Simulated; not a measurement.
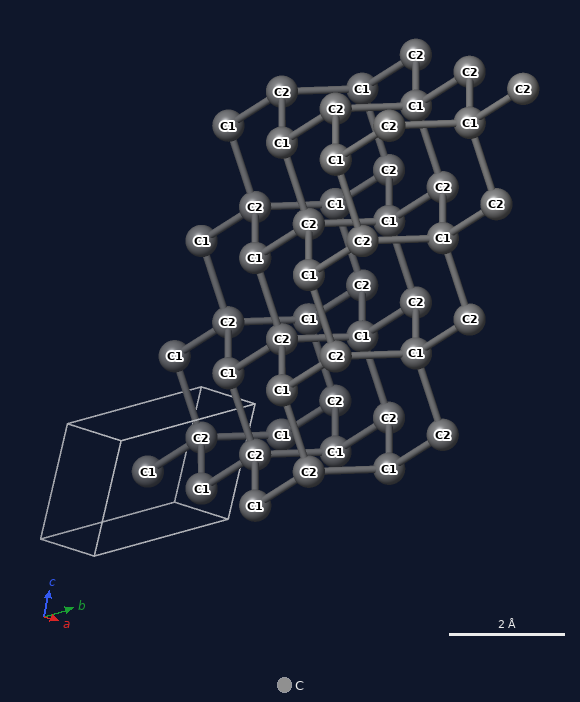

Fig. 1: The input geometry of the first run (ball-and-stick view of the reduced cell, repeated 3 × 2 × 4, seen slightly off an axis; atoms are numbered from 1 in the order of the input). An atom can appear more than once, as a periodic image. Near neighbours in the periodic cell (some may lie outside the picture): C has 4 C at 1.51 to 1.54 Å.

**C: a failed or faulty run and its cure**

System: C (R-3m, 2 atoms in the cell).
Method of the first run: DFT, PBE, dispersion d3bj, plane waves, PAW, Ueff = 4 eV on C f.

The structure derives from an entry of the Crystallography Open Database. Text and figures count atoms from 1; the logs count them from 0 in places.

The input, the first run:
```yaml
crystal:
  lattice:
    - [2.4650495082, 0.0, 0.0]
    - [-1.2325247541, 2.1347954957, 0.0]
    - [-1.2325247541, 0.7115984986, 2.057784837]
  atoms:
    - { symbol: C, position: [0.5002358819, 0.4997641181, 0.5007076456] }
    - { symbol: C, position: [0.7497641181, 0.2502358819, 0.2492923544] }
basis:
  ecutwfc: 420
kpoints:
  mp_grid: { grid: [12, 12, 12] }
hamiltonian:
  xc: pbe
  dispersion: d3bj
  hubbard: { sites: [{ species: C, l: f, u_eff: 4.0 }] }
scf:
  occupations: { method: gaussian, width: 0.02 }
  max_iter: 50
output:
  forces: true
  eigenvalues: true
  stress: true
```

Launched with:
```bash
dft run input.yaml --threads 2 --pin off --max-ram 5120MiB --backend cpu --events-out ev --progress --plain --runs-dir out
```

Hardware: 2 threads of Intel Xeon (Granite Rapids), 192 GiB of memory available, shared host.

Output (the first run):
```
Error: inconsistent input (hamiltonian.hubbard.sites[].l, hamiltonian.hubbard.sites[].shell): the file of C doesn't list 4f, and it can't be added: PBE doesn't bind the shell 4f of the free atom, whose level lies at +1.13 eV. Type an atom or ion with it (hamiltonian.pseudopotentials.projection_atoms), take another file or name another shell
```

**Diagnose this run and give a change of the input that cures it.**

This input holds a deliberate fault: a U on a shell that isn't there (`hamiltonian.hubbard`). The program refused the input: “inconsistent input (hamiltonian.hubbard.sites[].l, hamiltonian.hubbard.sites[].shell): the file of C doesn't list 4f, and it can't be added: PBE doesn't bind the shell 4f of the free atom, whose level lies at +1.13 eV …”

A run of the same system that converges differs from this input as follows (lines with − go, lines with + come):
```diff
+  band_path: { path: [VBM, CBM], npoints: 2 }
-  hubbard: { sites: [{ species: C, l: f, u_eff: 4.0 }] }
-  max_iter: 50
+  write_density: true
+  write_potential: true
+  elf: true
+  volumetric_format: npy
```

Output, shortened to warnings, some set-up lines, iterations and results (the second run):
```
Basis set: ecut = 420 eV, 193 PW (Γ), exchange–correlation on 36×36×36 points (8 copies of the dense FFT grid, shifted against one another)
Symmetry: 12 space group operations
k-points: 189 of 1728
Initial density: superposition of atomic densities (neutral atoms: chi_scale 0, normalization atom), corrected by the library's trained network
[...]
SCF iter   1: F=—  HF=-501.962169 eV  |F-HF|=—  |Δ(HF+E_count)|=         —  Δρ=2.35e-3  dr2=1.60e-4  ethr=1.77e-3  ⟨swp⟩=5.3  Hψ=9971  notcnv=0
SCF iter   2: F=—  HF=-501.962360 eV  |F-HF|=—  |Δ(HF+E_count)|=   1.91e-4  Δρ=1.09e-3  dr2=2.55e-5  ethr=2.00e-6  ⟨swp⟩=2.3  Hψ=3756  notcnv=0
SCF iter   3: F=—  HF=-501.962441 eV  |F-HF|=—  |Δ(HF+E_count)|=   8.07e-5  Δρ=1.55e-4  dr2=6.45e-7  ethr=3.19e-7  ⟨swp⟩=2.7  Hψ=2248  notcnv=0
SCF iter   4: F=-501.962442 eV  HF=-501.962442 eV  |F-HF|=9.53e-9  |Δ(HF+E_count)|=   1.43e-6  Δρ=1.15e-5  dr2=5.92e-9  ethr=8.07e-9  ⟨swp⟩=2.4  Hψ=2211  notcnv=0
SCF iter   5: F=-501.962442 eV  HF=-501.962442 eV  |F-HF|=2.58e-11  |Δ(HF+E_count)|=   1.08e-8  Δρ=5.62e-7  dr2=1.68e-11  ethr=7.40e-11  ⟨swp⟩=2.1  Hψ=2252  notcnv=0
SCF iter   6: F=-501.962442 eV  HF=-501.962442 eV  |F-HF|=4.55e-13  |Δ(HF+E_count)|=  3.02e-11  Δρ=1.41e-7  dr2=5.77e-13  ethr=1.00e-12  ⟨swp⟩=3.4  Hψ=6052  notcnv=0
SCF 1 converged in 6 iterations: F = -501.962442 eV  dr2 = 5.77e-13
NSCF: frozen V_eff on 32 k-points
NSCF: frozen V_eff on 32 k-points
NSCF: frozen V_eff on 32 k-points
NSCF: frozen V_eff on 32 k-points
NSCF: frozen V_eff on 13 k-points
NSCF: frozen V_eff on 13 k-points
NSCF: frozen V_eff on 8 k-points
NSCF: frozen V_eff on 13 k-points
NSCF: frozen V_eff on 13 k-points
NSCF: frozen V_eff on 13 k-points
NSCF: frozen V_eff on 4 k-points
NSCF: frozen V_eff on 10 k-points
NSCF: frozen V_eff on 4 k-points
NSCF: frozen V_eff on 10 k-points
NSCF: frozen V_eff on 4 k-points
NSCF: frozen V_eff on 3 k-points
SCF converged after 6 iterations
Free energy (F): -501.962442 eV
Harris-Foulkes:  -501.962442 eV  (|F-HF|=4.55e-13)
Internal energy: -501.962442 eV  (E = F + TS)
E sigma→0 (E₀):  -501.962442 eV
Fermi energy:    16.314602 eV
--- Per-component energies (eV) ---
  E_band       = 39.211199
  E_kinetic    = 187.819176
  E_local      = -119.081150  (includes V_loc(G=0)·N_el)
  E_nonlocal   = 53.919256
  E_hartree    = 26.150323
  E_xc         = -98.274961
  E_vxc        = -122.064632  (∫ρ·V_xc dr)
  E_paw        = -198.733423  (= ΣΔE_a)
  E_vpaw       = -13.682110  (= ΣTr[D̂ρ^β])
  E_aug_tail   = 0.000016  (compensation charges beyond the density's cutoff)
  E_ewald      = -353.360863
  E_disp       = -0.400816  (pairwise vdW)
  E_smearing   = -0.000000  (= −TS)
  E_closure    = -0.000000  (closes the sum)
  Σ components = -501.962442   (vs F -501.962442, Δ=0.00e0)
--- Forces (eV/Å), atoms counted from 1 ---
  atom   1  C     -0.00000000     0.00000000     0.00002509
  atom   2  C      0.00000000    -0.00000000    -0.00002509
  max |Σ_I F_I| component: 1.85e-17 eV/Å
--- Stress (GPa, compression-positive) ---
       27.466246       0.000000       0.000000
        0.000000      27.466246      -0.000000
        0.000000      -0.000000       0.006291
  P = ⅓ Tr σ = 18.3129 GPa (183.129 kbar)
```

The two runs side by side:

| quantity | the first run | the second run |
| --- | --- | --- |
| outcome | refused | converged |
| free energy per atom (eV) | – | −250.9812 |
| gap on the mesh (eV) | – | 4.21 |
| pressure (GPa) | – | 18.31 |
| volume per atom (Å³) | – | 5.41 |
| largest force (eV/Å) | – | 0.000 |
| SCF iterations | – | 6 |
| irreducible k-points | – | 189 |
| plane waves at Γ | – | 193 |
